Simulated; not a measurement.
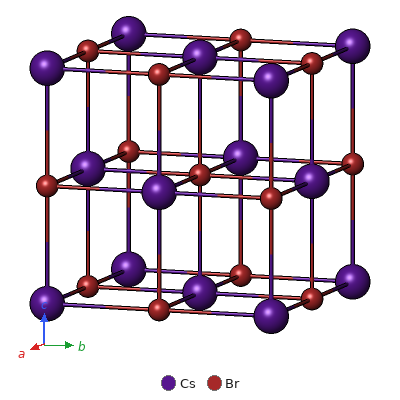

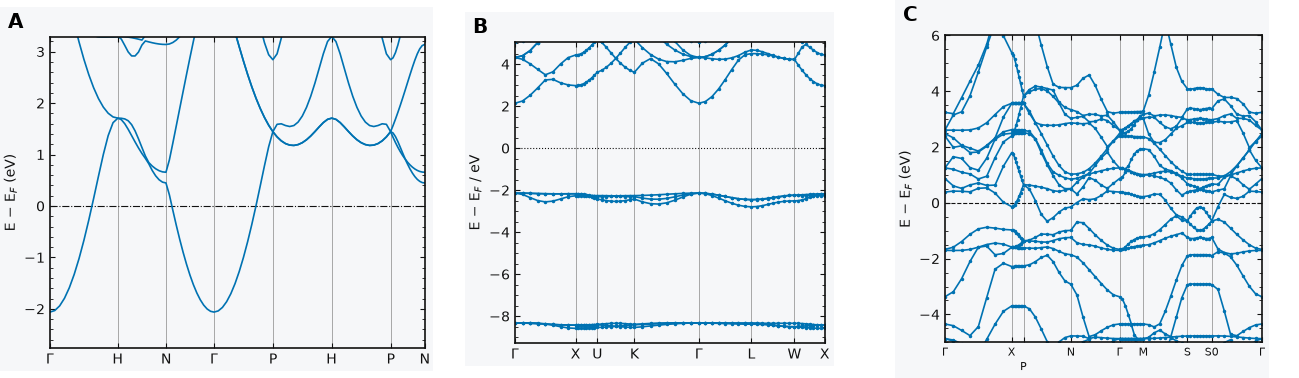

The first picture shows a structure, the second three computed band structures of different materials (energies from the Fermi level, put mid-gap where there is a gap). The structure was calculated with DFT, PBE, all-electron LAPW, scalar-relativistic, no spin polarisation.

Question: Which plot belongs to the structure shown?

Answer: B. The structure is CsBr, space group Fm-3m, 2 atoms in the cell, and the calculation gives a gap of 4.3 eV. The others: A is K, space group Im-3m (No. 229), 1 atom in the cell (PBEsol, metal); C is Ti2Ag, space group I4/mmm (No. 139), 3 atoms in the cell (r2SCAN, metal).

Run times: 3 timed runs behind this took 3.6 s to 6 min of wall time each, on one thread (processor not recorded). The program was a development build.
